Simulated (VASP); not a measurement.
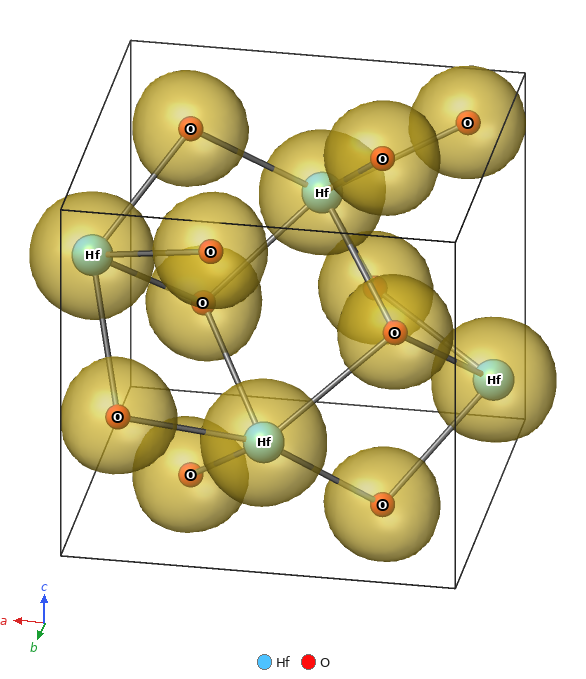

The picture shows: HfO2. Isosurface of the valence electron density at 1 e/Å³ (yellow), seen at an oblique angle. Sticks mark near contacts.

Space group Pca2₁; a cell that goes back to a database of computed crystals (as listed there, or changed since), not necessarily the ambient phase; computed pressure about 6 GPa in this cell.

Theory: Kohn-Sham DFT of a periodic cell, PBE, VASP PAW PBE potentials, recommended (VASP).

In a PAW calculation such maps are meaningful between the atoms, not at the nuclei.

Which contacts does the surface bridge?

At this value the density breaks into separate islands; it holds about 65 % of the electrons treated as valence. It bridges none of the near contacts. It is pinched off along the shortest Hf–O (2.02 Å), Hf–O (2.11 Å) and Hf–O (2.22 Å) contacts. On the grid the lowest density along these lines, outside the cores, is 0.73 e/Å³ (Hf–O, 2.02 Å), 0.6 e/Å³ (Hf–O, 2.11 Å) and 0.47 e/Å³ (Hf–O, 2.22 Å).

Cost: the PBE single point behind this (12 atoms in its input) needed 2.1 min on one MPI rank of Intel Xeon 6975P-C (Granite Rapids). Command: `mpirun -np 1 vasp_std > vasp.out`. The host was shared with other jobs, which can slow a run.
